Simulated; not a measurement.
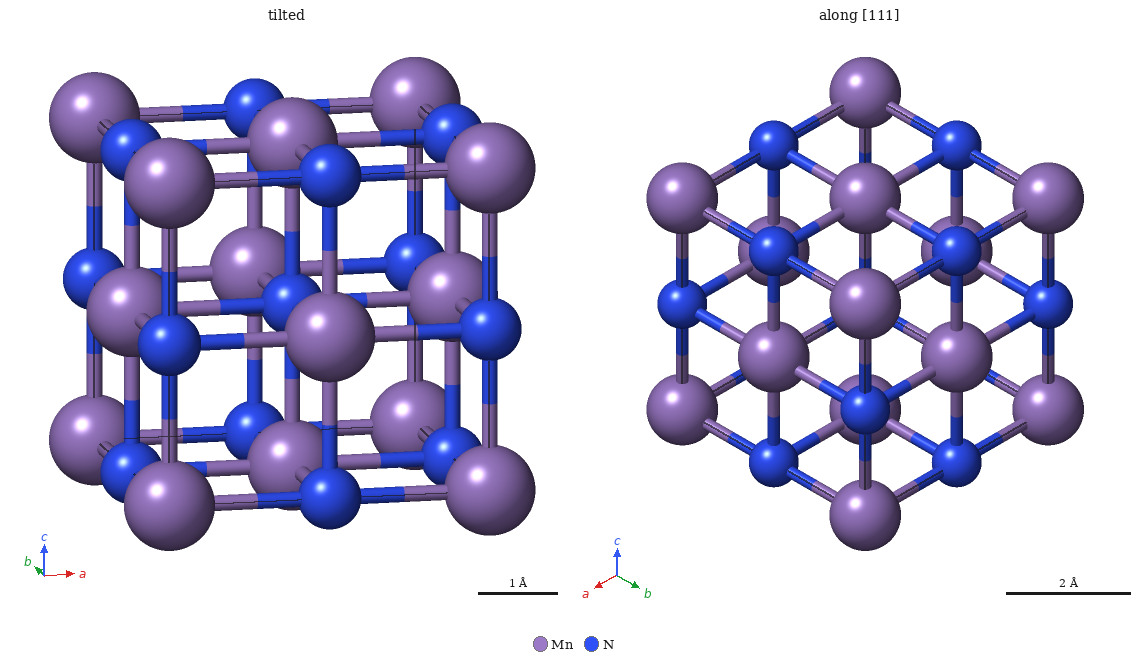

View slightly off an axis and along [111], drawn as a ball-and-stick model. The edges of the conventional unit cell are marked.

What is this?

- Its composition is MnN.
- Space group Fm-3m (No. 225), lattice face-centred cubic.
- It adopts the structure known as rock salt (NaCl type).
- Atoms per cell: 8 (4 Mn, 4 N).
- Mn bonds to six N in an octahedral arrangement at about 2.1 Å. N is linked to six Mn in an octahedral arrangement at about 2.1 Å. Some metal-metal contacts may not be counted.
- The bonds build a three-dimensional framework.

The initial geometry was a structure listed in the Materials Project, with elements exchanged, so it need not be a known form of the compound. What is shown is the relaxed result from DFT r2SCAN, scalar-relativistic, plane waves, PAW.

Cost: the r2SCAN cell relaxation behind this (2 atoms in its input) took 20 s of wall time on one thread of virtual AMD Turin (Zen 5), with a peak memory of 0.53 GiB. The host was shared, so the time is rough. The program was a development build.
